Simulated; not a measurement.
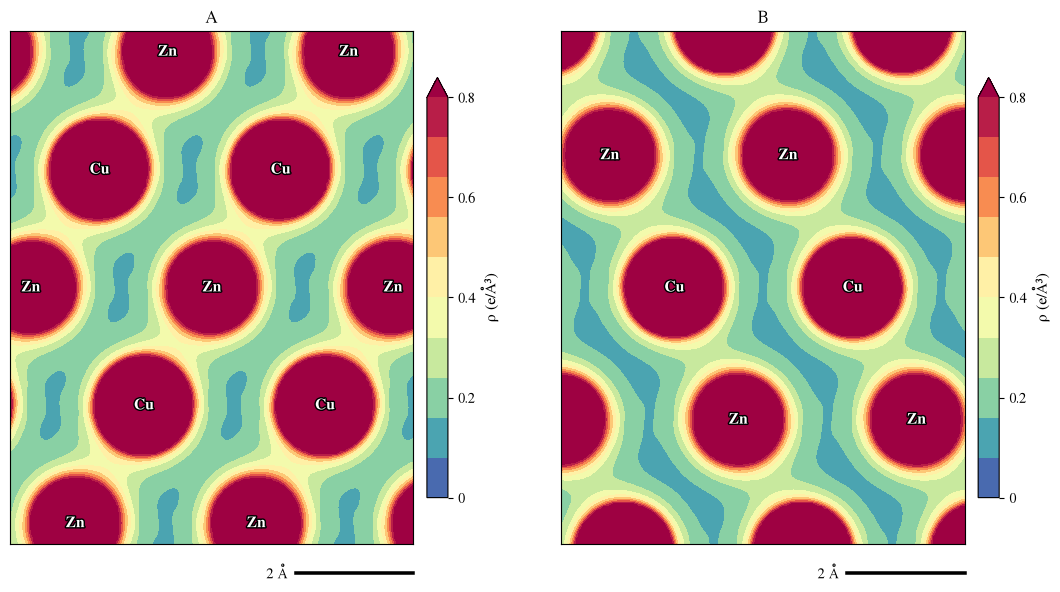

ZnCu. The valence charge density (pseudo) of two cells that differ in size and shape, on the (11̄0) plane of each (indices in the axes of the calculation cell), at one length scale and on one colour scale: A has 14.4 Å³ an atom and B 13.7.

These are results of DFT PBE, scalar-relativistic, plane waves, PAW, not measurements.

Core electrons are frozen (PAW), and the valence fields are smoothed inside the atomic spheres.

The larger cell:

```xyz
2
Lattice="3.0776 -0.1963 -0.1963 -0.1963 3.0776 -0.1963 -0.1963 -0.1963 3.0776" Properties=species:S:1:pos:R:3 pbc="T T T"
Zn    1.3425    1.3425    1.3425
Cu    0.0000    0.0000    0.0000
```

The smaller cell: a = 3.042 Å, b = 3.042 Å, c = 3.042 Å, α = 81.97°, β = 81.97°, γ = 81.97°.

Q: What does the compression do to the bonding and the properties?

A: From the larger cell to the smaller, the shortest Zn–Cu contact goes from 2.33 to 2.51 Å, and the density at its midpoint from 0.39 to 0.28 e/Å³; the pressure goes from −2.5 to −1.2 GPa.

Timing: two timed runs behind this (PBE single point; inputs of 2 atoms) needed 21 s of wall time each, on one thread of Arm Neoverse V1. Launch command: `dft run input.yaml --threads 1 --pin off --max-ram 2048MiB --backend cpu --events-out ev --progress --plain --runs-dir out`. The hosts were shared, so the times are rough. The program was a development build.
